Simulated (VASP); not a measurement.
## A series of single points on ScB2

System: ScB2 (P6/mmm, 3 atoms in the cell).
Method: Kohn-Sham DFT of a periodic cell, PBE, VASP PAW PBE potentials, recommended, no spin polarisation (VASP 6.6.1).

The 7 runs differ only in the geometry, by an even scaling of the cell at fixed fractional positions. The structure derives from an entry of the Crystallography Open Database.

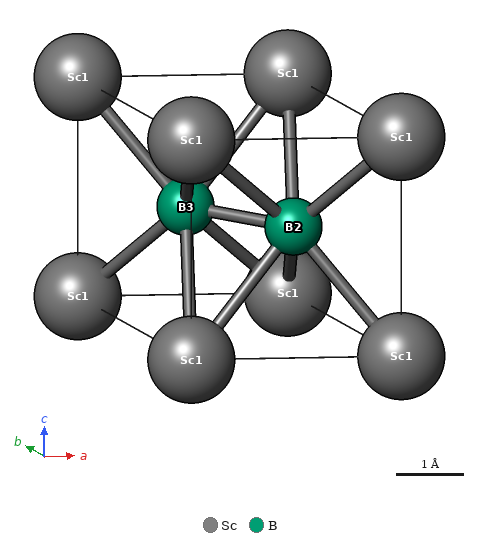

Figure 1. The structure of run 4 (ball-and-stick view of the cell of the calculation, seen at an oblique angle; atoms are numbered from 1 in the order of the input).

## INCAR of run 4
```
SYSTEM = ScB2
  ALGO = Normal
  EDIFF = 1E-7
  ENCUT = 520
  GGA = PE
  ISIF = 2
  ISMEAR = -1
  LASPH = .True.
  LCHARG = .True.
  LELF = .True.
  LREAL = .False.
  LVHAR = .True.
  LWAVE = .False.
  NBANDS = 16
  NELM = 80
  PREC = Accurate
  SIGMA = 0.05
```

## KPOINTS of run 4
```
k-points
0
Gamma
  10 10 8
  0 0 0
```

## POSCAR of run 4
```
ScB2
1.0
    3.1500000000      0.0000000000      0.0000000000
   -1.5750000000      2.7279800219      0.0000000000
    0.0000000000      0.0000000000      3.5200000000
Sc B
1 2
Direct
    0.0000000000      0.0000000000      0.0000000000
    0.6666666667      0.3333333333      0.5000000000
    0.3333333333      0.6666666667      0.5000000000
```

Command:
```bash
cat potpaw_PBE.64/Sc_sv/POTCAR potpaw_PBE.64/B/POTCAR > POTCAR
mpirun -np 1 vasp_std > vasp.out
```

Run 5 has the same physical settings and fractional positions; its lattice vectors (Å) are:
```
   3.170862    0.000000    0.000000
  -1.585431    2.746047    0.000000
   0.000000    0.000000    3.543312
```

## Results, with one run withheld

| run | volume per atom (Å³) | free energy per atom, from the lowest run given (meV) | pressure (GPa) |
| --- | --- | --- | --- |
| 1 | 9.478 | 22.88 | 12.94 |
| 2 | 9.679 | 9.57 | 8.06 |
| 3 | 9.881 | 2.13 | 3.63 |
| 4 | 10.083 | 0.00 | −0.39 |
| 5 | 10.284 | ? | ? |
| 6 | 10.486 | 9.78 | −7.36 |
| 7 | 10.688 | 20.85 | −10.37 |

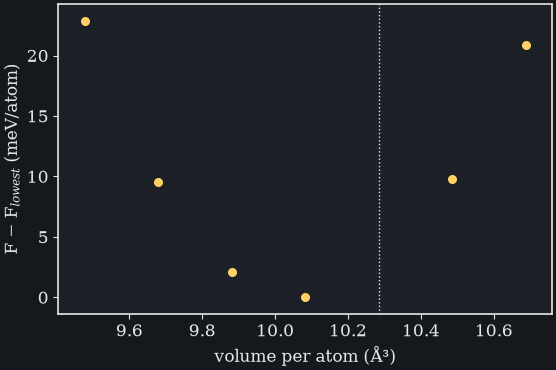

Figure 2. Free energy per atom of the runs given; the dotted line marks run 5.

Fit the runs given and predict run 5.

A cubic polynomial in V^(−2/3) (the Birch–Murnaghan form), fitted to the 6 runs given, misses them by at most 0.01 meV per atom. With x = V^(−2/3) − 0.21495 Å⁻², it reads F = 0.049014 + 275.24 x + 2.9603e+05 x² − 38958 x³ (meV per atom). At run 5 it gives 2.70 meV per atom, and the run itself gives 2.70. The slope of the fit gives a pressure −dF/dV of −3.94 GPa there, and the run prints −4.05 GPa. The two needn't agree exactly: the fit is approximate, and the printed stress carries an error of its own. The fit has its minimum at 10.067 Å³ per atom, where V d²F/dV² gives 193 GPa. Cell shape and fractional positions are held, so this is the stiffness under even scaling; the relaxed bulk modulus wasn't computed.

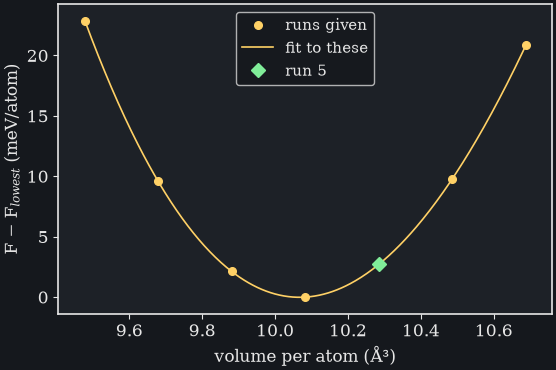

Figure 3. The fit and the withheld run.

## OSZICAR and lines of OUTCAR (run 5)
```
N       E                     dE             d eps       ncg     rms          rms(c)
DAV:   1     0.982761071486E+02    0.98276E+02   -0.72118E+03  2312   0.105E+03
DAV:   2    -0.215511028050E+02   -0.11983E+03   -0.11440E+03  2304   0.313E+02
DAV:   3    -0.256258399977E+02   -0.40747E+01   -0.39820E+01  3312   0.607E+01
DAV:   4    -0.256976452415E+02   -0.71805E-01   -0.71781E-01  2592   0.725E+00
DAV:   5    -0.256990711906E+02   -0.14259E-02   -0.14258E-02  3408   0.985E-01    0.114E+01
DAV:   6    -0.222531861050E+02    0.34459E+01   -0.68834E+00  3576   0.292E+01    0.404E+00
DAV:   7    -0.221775546821E+02    0.75631E-01   -0.61044E-01  3376   0.598E+00    0.204E+00
DAV:   8    -0.221850132860E+02   -0.74586E-02   -0.17566E-01  3304   0.602E+00    0.106E+00
DAV:   9    -0.221658124864E+02    0.19201E-01   -0.10774E-01  3384   0.451E+00    0.360E-01
DAV:  10    -0.221619236522E+02    0.38888E-02   -0.10724E-02  3384   0.145E+00    0.758E-02
DAV:  11    -0.221619164808E+02    0.71714E-05   -0.31841E-04  3160   0.218E-01    0.130E-02
DAV:  12    -0.221619161475E+02    0.33327E-06   -0.60222E-06  3040   0.198E-02    0.500E-03
DAV:  13    -0.221619159510E+02    0.19652E-06   -0.83036E-07  3328   0.782E-03    0.497E-04
DAV:  14    -0.221619159720E+02   -0.21016E-07   -0.29424E-08  1392   0.144E-03
   1 F= -.22161916E+02 E0= -.22157708E+02  d E =-.841637E-02
[... from OUTCAR:]
  free energy    TOTEN  =       -22.16191597 eV
  energy without entropy =      -22.15349961  energy(sigma->0) =      -22.15770779
 E-fermi :   5.8619     XC(G=0): -11.8007     alpha+bet :-15.6206
  free  energy   TOTEN  =       -22.1619159720 eV
  energy  without entropy=      -22.1534996068  energy(sigma->0) =      -22.15770779
```

Wall time of the runs with 3 atoms in the input: PBE equation of state (6 runs), 18 to 24 s each; PBE single point, 30 s. They ran on one MPI rank of Intel Xeon Platinum 8488C (Sapphire Rapids). This isn't a like-for-like benchmark. The hosts were shared with other jobs, which can slow a run.
